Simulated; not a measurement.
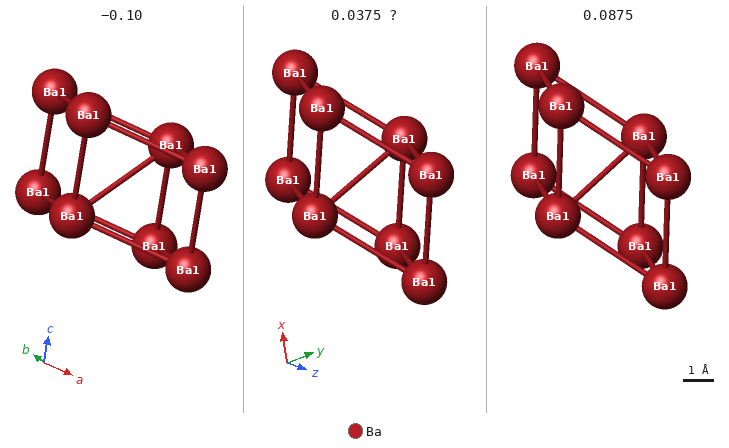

A scan of crystalline Ba (Im-3m): the cell is strained along x and oppositely along y, with the atoms kept at their fractional coordinates. x, y and z are the Cartesian axes of the input. A ball-and-stick model of the cell of the calculation, seen slightly off an axis.

Computed with DFT LDA, scalar-relativistic, plane waves, PAW. (plane-wave cutoff 420 eV; k-point mesh 14 × 14 × 14; occupations gaussian; smearing width 0.15 eV; no spin polarisation). Energies (free energies at the smearing named) are counted from the cell as listed in its source, which wasn't relaxed.

```csv
strain,E − E(ref) (meV/atom)
−0.1000,11.4
−0.0500,2.6
0.0000,0.0
0.0125,0.2
0.0250,0.7
0.0375,?
0.0625,4.1
0.0750,6.1
0.0875,8.5
```

Fill in the missing row.

A straight line between the two neighbours gives 1.8 meV/atom. A cubic through the four nearest rows (0.0125, 0.0250, 0.0625, 0.0750) gives, with Lagrange weights, (−0.3000)(0.2) + (1.0000)(0.7) + (0.5000)(4.1) + (−0.2000)(6.1) = 1.5 meV/atom. The calculation gives 1.5 meV/atom, so the cubic is right to the digits shown and the straight line 0.3 meV/atom too high, as the curve bends upwards here.

The whole profile:

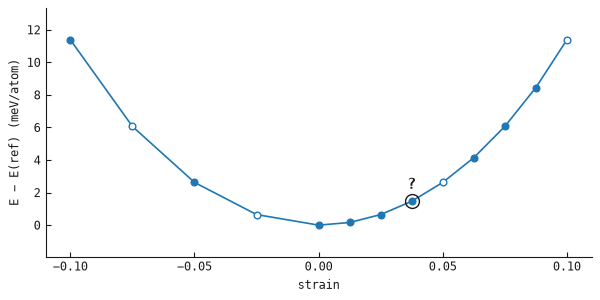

Time and hardware: 8 of the runs behind this (LDA single point) took 1.3 to 5.7 s of wall time each (median 5.5 s), on one thread (processor not recorded). The program was a development build.
